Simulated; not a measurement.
# AlCu: a changed input and its effect

System: AlCu (Pm-3m, 2 atoms in the cell).
Method of run A: Kohn-Sham DFT of a periodic cell, PBE0, built-in PAW, no spin polarisation.

The structure derives from a Materials Project entry. Text and figures count atoms from 1; the logs count them from 0 in places.

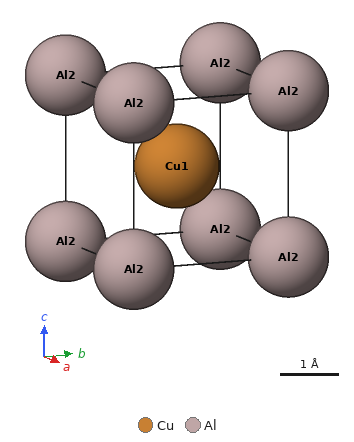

Fig. 1: The structure as given in the input (spheres-only view of the cell of the calculation, seen slightly off an axis; atoms are numbered from 1 in the order of the input).

**The input, run A**
```yaml
crystal:
  lattice:
    - [2.9569971555, 0.0, 0.0]
    - [0.0, 2.9569971555, 0.0]
    - [0.0, 0.0, 2.9569971555]
  atoms:
    - { symbol: Cu, position: [0.5, 0.5, 0.5] }
    - { symbol: Al, position: [0.0, 0.0, 0.0] }
hamiltonian:
  xc: pbe0
  pseudopotentials: { kind: paw }
kpoints:
  mp_grid: { grid: [4, 4, 4] }
scf:
  occupations: { method: fermi_dirac, width: 0.05 }
output:
  forces: true
  stress: true
  eigenvalues: true
  write_density: true
  write_potential: true
  elf: true
  volumetric_format: npy
```

Launched with:
```bash
dft run input.yaml --threads 2 --pin off --max-ram 5632MiB --backend cpu --events-out ev --progress --plain --runs-dir out
```

Hardware: 2 threads of Intel Xeon @ 2.70GHz, 189 GiB of memory available, shared host.

**Output, shortened to warnings, some set-up lines, iterations and results (run A)**
```
Warning: output.stress: scf.convergence.dr2_threshold = 1e-7 eV (the SCF's general default) is looser than the 2e-10 eV advised for a printed stress (1e-10 eV for each atom of the cell: 2). What an SCF threshold leaves in a stress goes as its square root, and in the free energy as the threshold itself, and one threshold admits the most on a small cell: of the crystals measured, under no hybrid …
Warning: output.stress: scf.exx.energy_threshold = 1e-6 eV is looser than the 2e-8 eV advised for a stress under a hybrid functional (1e-8 eV for each atom of the cell: 2). Every SCF of the exchange loop can meet its threshold on dr2 while the loop round them stops early: no threshold on dr2 bounds what that leaves in the stress. Set scf.exx.energy_threshold to 2e-8 eV or tighter. The threshold …
Basis set: ecut = 420 eV, 485 PW (Γ), exchange–correlation on 40×40×40 points (8 copies of the dense FFT grid, shifted against one another)
Symmetry: 48 space group operations
k-points: 10 of 64
Initial density: superposition of atomic densities (neutral atoms: chi_scale 0, normalization atom), corrected by the library's trained network
[...]
SCF iter   1: F=—  HF=-7162.806274 eV  |F-HF|=—  |Δ(HF+E_count)|=         —  Δρ=1.10e-2  dr2=1.56e-2  ethr=1.77e-3  ⟨swp⟩=8.8  Hψ=688  notcnv=0
SCF iter   2: F=—  HF=-7162.803501 eV  |F-HF|=—  |Δ(HF+E_count)|=   2.77e-3  Δρ=1.28e-3  dr2=3.79e-4  ethr=1.70e-6  ⟨swp⟩=3.2  Hψ=655  notcnv=0
SCF iter   3: F=—  HF=-7162.803332 eV  |F-HF|=—  |Δ(HF+E_count)|=   1.69e-4  Δρ=1.18e-3  dr2=1.73e-4  ethr=1.70e-6  ⟨swp⟩=3.3  Hψ=327  notcnv=0
SCF iter   4: F=—  HF=-7162.803313 eV  |F-HF|=—  |Δ(HF+E_count)|=   1.88e-5  Δρ=6.76e-5  dr2=7.66e-7  ethr=7.88e-7  ⟨swp⟩=2.8  Hψ=270  notcnv=0
SCF iter   5: F=—  HF=-7162.803314 eV  |F-HF|=—  |Δ(HF+E_count)|=   7.47e-7  Δρ=2.88e-5  dr2=1.30e-7  ethr=3.48e-9  ⟨swp⟩=4.3  Hψ=412  notcnv=0
[... 18 lines ...]
SCF iter   5: F=—  HF=-7162.372655 eV  |F-HF|=—  |Δ(HF+E_count)|=   6.61e-8  Δρ=9.59e-6  dr2=2.97e-8  ethr=1.55e-11  ⟨swp⟩=4.6  Hψ=448  notcnv=0
SCF iter   6: F=—  HF=-7162.372655 eV  |F-HF|=—  |Δ(HF+E_count)|=   4.71e-9  Δρ=1.38e-6  dr2=1.58e-8  ethr=1.55e-11  ⟨swp⟩=4.0  Hψ=388  notcnv=0
SCF iter   7: F=—  HF=-7162.372655 eV  |F-HF|=—  |Δ(HF+E_count)|=  1.13e-10  Δρ=8.80e-8  dr2=1.55e-8  ethr=1.30e-12  ⟨swp⟩=3.2  Hψ=311  notcnv=0
SCF iter   8: F=-7162.372655 eV  HF=-7162.372655 eV  |F-HF|=1.07e-9  |Δ(HF+E_count)|=   1.25e-7  Δρ=2.20e-6  dr2=1.16e-9  ethr=1.28e-12 (applied; sched 1.00e-12)  ⟨swp⟩=5.1  …
SCF 3 converged in 8 iterations: F = -7162.372655 eV  dr2 = 1.16e-9
  Residual-converged pass: ⟨swp⟩=1.8  Hψ=165  notcnv=0  max |occ|·‖R‖ = 2.4e-6 eV (tolerance 2.4e-6 eV)  dr2=1.16e-9  dr2_onsite=8.06e-10  max |Δocc| = 1.9e-18
hybrid outer 2: dexx = +6.611e-7 eV, tail = 5.46e-8 eV, Δε = 5.54e-3 eV (about 2.52e-4 eV left of the loop's levels)
hybrid SCF converged: 2 outer / 18 inner (+7 warm-up), last move |dexx| = 6.61e-7 eV, tail = 5.46e-8 eV
Stability not checked: this state was not tested for a lower state beside it, because the functional holds exact exchange (a hybrid, or Hartree-Fock), whose exchange loop this test does not read (fock_operator; see scf.lower_state_search)
Free energy (F): -7162.372655 eV
Frozen-core exchange: fock
Harris-Foulkes:  -7162.372655 eV  (|F-HF|=1.07e-9)
Internal energy: -7162.369671 eV  (E = F + TS)
E sigma→0 (E₀):  -7162.371163 eV
Entropy (-TS):   -0.002985 eV (-1.492 meV/atom)
Fermi energy:    13.600977 eV
--- Per-component energies (eV) ---
  E_band       = -487.869551
  E_kinetic    = 325.945253
  E_local      = -5173.006921  (includes V_loc(G=0)·N_el)
  E_nonlocal   = 404.778027
  E_hartree    = 2323.579319
  E_xc         = -100.970726
  E_vxc        = -113.122391  (∫ρ·V_xc dr)
  E_exx        = -121.395780  (= α·E_x^exact, valence–valence)
  E_paw        = -2042.327093  (= ΣΔE_a)
  E_vpaw       = -336.829750  (= ΣTr[D̂ρ^β])
  E_aug_tail   = 0.000335  (compensation charges beyond the density's cutoff)
  E_ewald      = -2778.692979
  E_core_change = -0.279107  (= ΣΔE_core)
  E_smearing   = -0.002985  (= −TS)
  E_closure    = -0.000000  (closes the sum)
  Σ components = -7162.372655   (vs F -7162.372655, Δ=0.00e0)
--- Forces (eV/Å), atoms counted from 1 ---
  atom   1  Cu     0.00000000     0.00000000     0.00000000
  atom   2  Al    -0.00000000     0.00000000     0.00000000
  max |Σ_I F_I| component: 1.30e-28 eV/Å
--- Stress (GPa, compression-positive) ---
        3.035439       0.000000       0.000000
        0.000000       3.035439       0.000000
        0.000000       0.000000       3.035439
  P = ⅓ Tr σ = 3.0354 GPa (30.354 kbar)
```

For run B the input was changed thus:
```diff
-    - [2.9569971555, 0.0, 0.0]
-    - [0.0, 2.9569971555, 0.0]
-    - [0.0, 0.0, 2.9569971555]
+    - [3.0562986117, 0.0, 0.0]
+    - [0.0, 3.0562986117, 0.0]
+    - [0.0, 0.0, 3.0562986117]
```

How does run B compare with run A?

With the same functional and potentials, run B lies 24.9 meV per atom higher. The pressure goes from 3.04 to −7.54 GPa. The volume per atom goes from 12.93 to 14.27 Å³. The SCF takes 24 iterations against 25. The plane waves at Γ go from 485 to 587.

**Output, shortened to warnings, some set-up lines, iterations and results (run B)**
```
Warning: output.stress: scf.convergence.dr2_threshold = 1e-7 eV (the SCF's general default) is looser than the 2e-10 eV advised for a printed stress (1e-10 eV for each atom of the cell: 2). What an SCF threshold leaves in a stress goes as its square root, and in the free energy as the threshold itself, and one threshold admits the most on a small cell: of the crystals measured, under no hybrid …
Warning: output.stress: scf.exx.energy_threshold = 1e-6 eV is looser than the 2e-8 eV advised for a stress under a hybrid functional (1e-8 eV for each atom of the cell: 2). Every SCF of the exchange loop can meet its threshold on dr2 while the loop round them stops early: no threshold on dr2 bounds what that leaves in the stress. Set scf.exx.energy_threshold to 2e-8 eV or tighter. The threshold …
Basis set: ecut = 420 eV, 587 PW (Γ), exchange–correlation on 48×48×48 points (8 copies of the dense FFT grid, shifted against one another)
Symmetry: 48 space group operations
k-points: 10 of 64
Initial density: superposition of atomic densities (neutral atoms: chi_scale 0, normalization atom), corrected by the library's trained network
[...]
SCF iter   1: F=—  HF=-7162.780714 eV  |F-HF|=—  |Δ(HF+E_count)|=         —  Δρ=1.07e-2  dr2=1.69e-2  ethr=1.77e-3  ⟨swp⟩=8.2  Hψ=670  notcnv=1
SCF iter   2: F=—  HF=-7162.777425 eV  |F-HF|=—  |Δ(HF+E_count)|=   3.29e-3  Δρ=1.32e-3  dr2=5.56e-4  ethr=2.56e-6  ⟨swp⟩=3.3  Hψ=655  notcnv=0  defer=1
SCF iter   3: F=—  HF=-7162.777211 eV  |F-HF|=—  |Δ(HF+E_count)|=   2.14e-4  Δρ=1.07e-3  dr2=1.83e-4  ethr=2.53e-6  ⟨swp⟩=3.4  Hψ=314  notcnv=0  defer=1
SCF iter   4: F=—  HF=-7162.777187 eV  |F-HF|=—  |Δ(HF+E_count)|=   2.34e-5  Δρ=7.93e-5  dr2=1.27e-6  ethr=8.31e-7  ⟨swp⟩=3.2  Hψ=278  notcnv=0  defer=1
SCF iter   5: F=—  HF=-7162.777188 eV  |F-HF|=—  |Δ(HF+E_count)|=   6.40e-7  Δρ=1.31e-5  dr2=3.64e-8  ethr=5.79e-9  ⟨swp⟩=4.4  Hψ=393  notcnv=0  defer=1
[... 18 lines ...]
SCF iter   4: F=—  HF=-7162.322867 eV  |F-HF|=—  |Δ(HF+E_count)|=   3.82e-5  Δρ=1.04e-4  dr2=1.99e-6  ethr=4.16e-11  ⟨swp⟩=5.2  Hψ=599  notcnv=0
SCF iter   5: F=—  HF=-7162.322866 eV  |F-HF|=—  |Δ(HF+E_count)|=   6.20e-7  Δρ=9.34e-6  dr2=5.69e-8  ethr=4.16e-11  ⟨swp⟩=5.1  Hψ=526  notcnv=0
SCF iter   6: F=—  HF=-7162.322866 eV  |F-HF|=—  |Δ(HF+E_count)|=   3.39e-9  Δρ=1.36e-6  dr2=4.17e-8  ethr=4.16e-11  ⟨swp⟩=2.2  Hψ=261  notcnv=0
SCF iter   7: F=-7162.322866 eV  HF=-7162.322866 eV  |F-HF|=5.33e-9  |Δ(HF+E_count)|=   2.90e-7  Δρ=3.51e-6  dr2=3.81e-9  ethr=1.34e-12 (applied; sched 1.16e-12)  ⟨swp⟩=5.1  …
SCF 4 converged in 7 iterations: F = -7162.322866 eV  dr2 = 3.81e-9
  Residual-converged pass: ⟨swp⟩=1.4  Hψ=158  notcnv=0  max |occ|·‖R‖ = 2.2e-6 eV (tolerance 2.4e-6 eV)  dr2=3.81e-9  dr2_onsite=5.00e-9  max |Δocc| = 8.4e-15
hybrid outer 3: dexx = +1.428e-5 eV, tail = 4.80e-8 eV, Δε = 5.50e-2 eV (about 6.99e-4 eV left of the loop's levels)
hybrid SCF converged: 3 outer / 17 inner (+7 warm-up), last move |dexx| = 1.43e-5 eV, tail = 4.80e-8 eV
Stability not checked: this state was not tested for a lower state beside it, because the functional holds exact exchange (a hybrid, or Hartree-Fock), whose exchange loop this test does not read (fock_operator; see scf.lower_state_search)
Free energy (F): -7162.322866 eV
Frozen-core exchange: fock
Harris-Foulkes:  -7162.322866 eV  (|F-HF|=5.33e-9)
Internal energy: -7162.318583 eV  (E = F + TS)
E sigma→0 (E₀):  -7162.320724 eV
Entropy (-TS):   -0.004284 eV (-2.142 meV/atom)
Fermi energy:    11.693097 eV
--- Per-component energies (eV) ---
  E_band       = -513.725336
  E_kinetic    = 323.118114
  E_local      = -5327.685073  (includes V_loc(G=0)·N_el)
  E_nonlocal   = 406.812291
  E_hartree    = 2389.083696
  E_xc         = -99.655661
  E_vxc        = -111.395209  (∫ρ·V_xc dr)
  E_exx        = -121.150322  (= α·E_x^exact, valence–valence)
  E_paw        = -2044.151675  (= ΣΔE_a)
  E_vpaw       = -340.446573  (= ΣTr[D̂ρ^β])
  E_aug_tail   = 0.000294  (compensation charges beyond the density's cutoff)
  E_ewald      = -2688.411140
  E_core_change = -0.279107  (= ΣΔE_core)
  E_smearing   = -0.004284  (= −TS)
  E_closure    = 0.000000  (closes the sum)
  Σ components = -7162.322866   (vs F -7162.322866, Δ=9.09e-13)
--- Forces (eV/Å), atoms counted from 1 ---
  atom   1  Cu     0.00000000    -0.00000000    -0.00000000
  atom   2  Al    -0.00000000     0.00000000     0.00000000
  max |Σ_I F_I| component: 5.22e-29 eV/Å
--- Stress (GPa, compression-positive) ---
       -7.541221       0.000000      -0.000000
       -0.000000      -7.541221       0.000000
        0.000000       0.000000      -7.541221
  P = ⅓ Tr σ = -7.5412 GPa (-75.412 kbar)
```

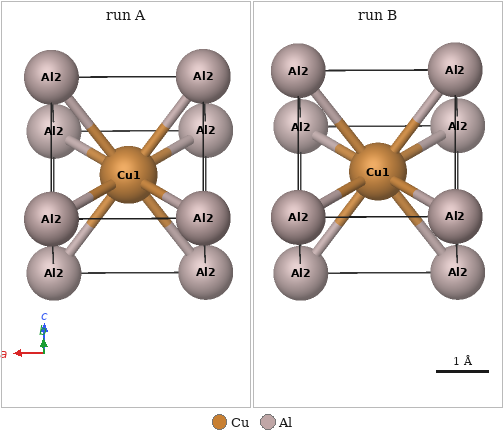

Fig. 2: The two input geometries at one scale (ball-and-stick view of the cell of the calculation, seen at an oblique angle). No atom moves by more than 0.005 Å relative to the cell. The drawn cell changes as follows: a = b = c 2.957 → 3.056 Å (+3.4 %); the volume changes by +10.4 %. Among the contacts that change: Cu1–Al2 2.561 → 2.647 Å.

**The two runs side by side**

| quantity | run A | run B |
| --- | --- | --- |
| outcome | converged | converged |
| free energy per atom (eV) | −3581.1863 | −3581.1614 |
| energy per atom, smearing taken to zero (eV) | −3581.1856 | −3581.1604 |
| gap on the mesh (eV) | 0.00 | 0.00 |
| pressure (GPa) | 3.04 | −7.54 |
| volume per atom (Å³) | 12.93 | 14.27 |
| largest force (eV/Å) | 0.000 | 0.000 |
| SCF iterations | 25 | 24 |
| irreducible k-points | 10 | 10 |
| plane waves at Γ | 485 | 587 |
| wall time (shared host) | 10 s | 11 s |

For both runs: Warnings: the exchange loop's threshold is looser than advised for the stress; the SCF threshold is looser than advised for the printed stress. The k-point mesh may be coarse for a cell of this size, so the results may not be converged.
